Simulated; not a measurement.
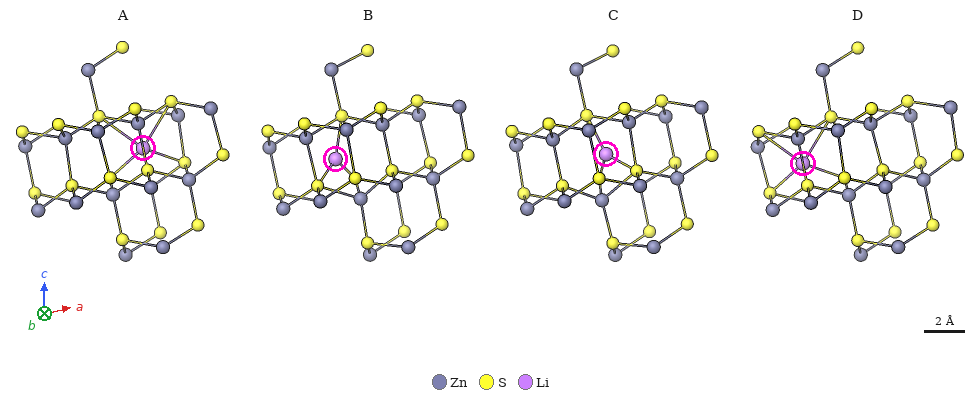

4 geometries from a converged minimum-energy path of a defect cell of composition LiZn$_{9}$S$_{9}$ (cell charge +1) (19 atoms in the cell), shuffled. Style: ball-and-stick. Shown: the atoms within 5.5 Å of the middle of the path, along the b axis. The moving atom is ringed, with any periodic copies. Bonds to atoms that aren't drawn are left out.

These are results of DFT PBE, scalar-relativistic, plane waves, PAW, not measurements. Set-up: plane-wave cutoff 420 eV; k-point mesh 2 × 2 × 2; Gaussian smearing 0.02 eV; 3 movable images; climbing image.

Which of them lies highest in energy?

Answer. C. In order along the path, whose images run from 0 to 4: D (image 0, 0.00 eV), B (image 1, +0.55 eV), C (image 2, +0.59 eV), A (image 4, 0.00 eV). The Li atom travels furthest, 3.85 Å from end to end, along [2 −1 0], on a path that bends up to 0.75 Å away from the straight line. At the highest image its nearest neighbour (S) is 2.20 Å away, against 2.47 Å at the start, and the surrounding atoms stand up to 0.28 Å off the mean of their end positions.

Limits of the set-up: the periodic images lie only 6.7 Å apart, so the values are limited by the cell's size; the cell is charged, on a uniform background, and energies carry no finite-size correction.

The run took 63 s on 4 threads of AMD EPYC 9R45 96-Core Processor (Zen 5), on a shared host, peak memory 1.9 GiB.
